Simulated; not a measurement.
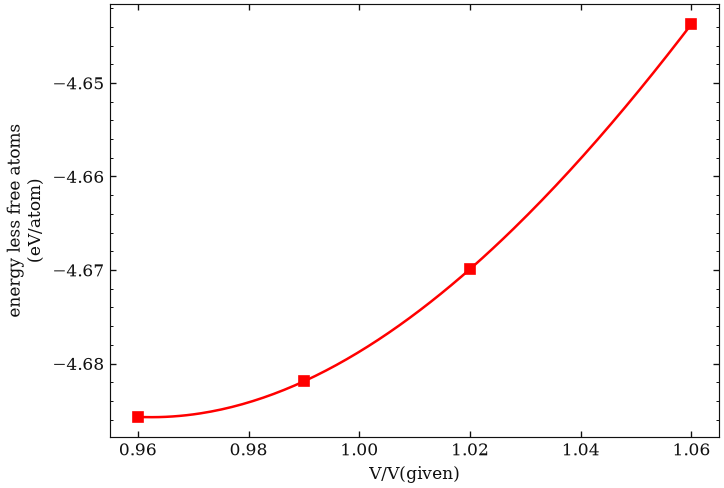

The plot gives the computed energy less free atoms against V/V(given) for LaI, space group P6_3/mmc (No. 194).

Starting cell:
```cif
data_structure
_symmetry_space_group_name_H-M 'P 1'
_symmetry_Int_Tables_number 1
_cell_length_a 3.9292
_cell_length_b 3.9292
_cell_length_c 9.7120
_cell_angle_alpha 90.000
_cell_angle_beta 90.000
_cell_angle_gamma 120.000
_cell_volume 129.85
loop_
_atom_site_label
_atom_site_type_symbol
_atom_site_fract_x
_atom_site_fract_y
_atom_site_fract_z
_atom_site_occupancy
La1 La 0.00000 0.00000 0.00000 1
La2 La 0.00000 0.00000 0.50000 1
I1 I 0.33333 0.66667 0.25000 1
I2 I 0.66667 0.33333 0.75000 1
```

Method: periodic Kohn-Sham DFT of a crystal at fixed atoms, scaled to the stated factor times the given cell; pressure positive in compression, energy less spherical unpolarised free atoms. Level: PBEsol.

| setting | value |
| --- | --- |
| method | all-electron LAPW |
| relativity | scalar |
| k mesh | 8×8×3 |
| occupations | Fermi–Dirac |
| smearing width | 0.02 eV |
| basis error target | 1 (meV/atom) |
| nucleus | Gaussian |

V(given) is 32.46 Å³/atom.

From this curve and the settings, what does the calculation give for the pressure at the same points?

The pressure falls from 0.128 GPa at V/V(given) 0.96 to −3.866 GPa at 1.06, and changes sign near 0.96.

```
V/V(given)  pressure (GPa)
      0.96           0.128
      0.99          -1.340
      1.02          -2.558
      1.06          -3.866
```

Keep in mind: no spin-orbit coupling on heavy atoms; the atomic fractions, and in a volume scan the shape, are frozen while scaling, which makes layered, chain and framework solids too stiff.

Timing: 4 timed runs behind this (inputs of 4 atoms) took 36 to 38 s of wall time each, on one thread of Arm Neoverse V2. Launch command: `dft run input.yaml --threads 1 --pin off --max-ram 4096MiB --backend cpu --events-out ev --progress --plain --runs-dir out`. The hosts were shared with other jobs. The program was a development build.
